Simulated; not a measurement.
Consider SiC.

```
Si C
1.0
     2.20056    0.00000   -2.20056
    -2.20056    0.00000   -2.20056
     0.00000    4.40111    0.00000
Si C
2 2
Direct
  0.50000 0.50000 0.50593
  0.00000 0.00000 0.00593
  0.50000 0.00000 0.23614
  0.00000 0.50000 0.73614
```

Space group Imm2; changed on purpose from its base cell (mode 6 frozen in at -0.060 Å, equal normal strain along x, y and z +0.0167); not relaxed (largest force 1.5 eV/Å); computed pressure about −10 GPa in this cell; PAW files of the earlier set (soft_1).

Level of theory: DFT LDA, scalar-relativistic, plane waves, PAW.

### Predict the valence pseudo-density and electron localisation function between the atoms.

Si–C (1.86 Å): the density is about 0.92 e/Å³ at the midpoint; the ELF peaks at about 0.95 between the atoms; localised, covalent bonding.

### Does the calculation make it a metal, or give it a gap?

It is gapped, with a Kohn–Sham gap of 0.94 eV at the computed k-points (the band edges may lie off the mesh, which would make the gap smaller).

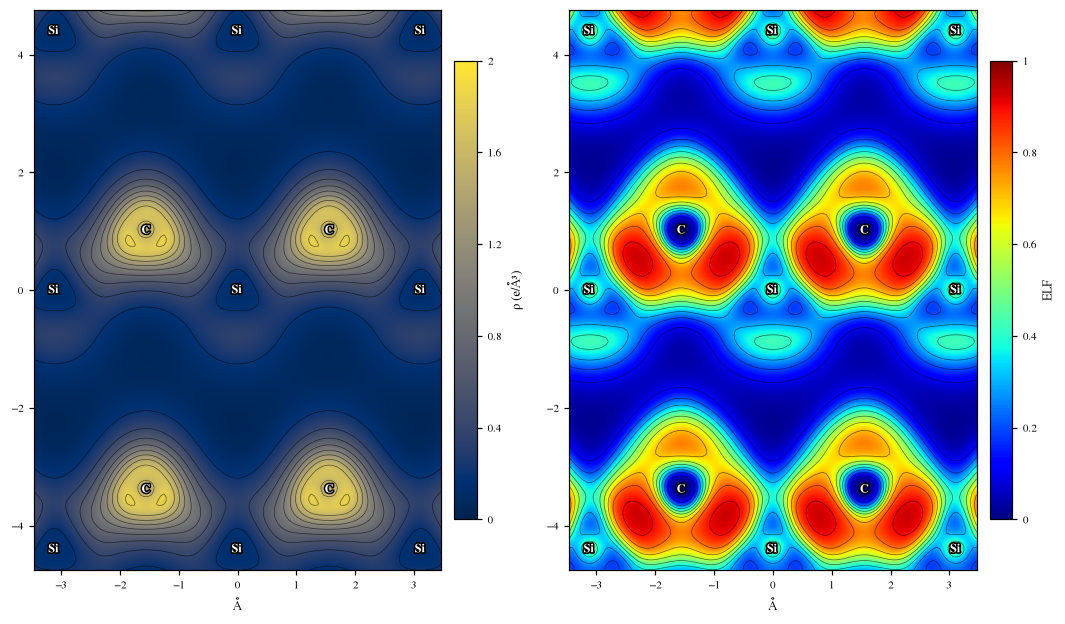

Computed valence pseudo-density and electron localisation function on the (010) plane of the conventional cell, in this order. 

In a PAW calculation such maps are meaningful between the atoms, not at the nuclei.

Time and hardware: the LDA single point behind this (2 atoms in its input) took 4.8 s on one thread of Intel Xeon 6975P-C (Granite Rapids), with a peak memory of 0.4 GiB. Command: `dft run input.yaml --threads 1 --pin off --max-ram 2048MiB --backend cpu --events-out ev --progress --plain --runs-dir out`. The host was shared, so the time is rough. The program was a development build.
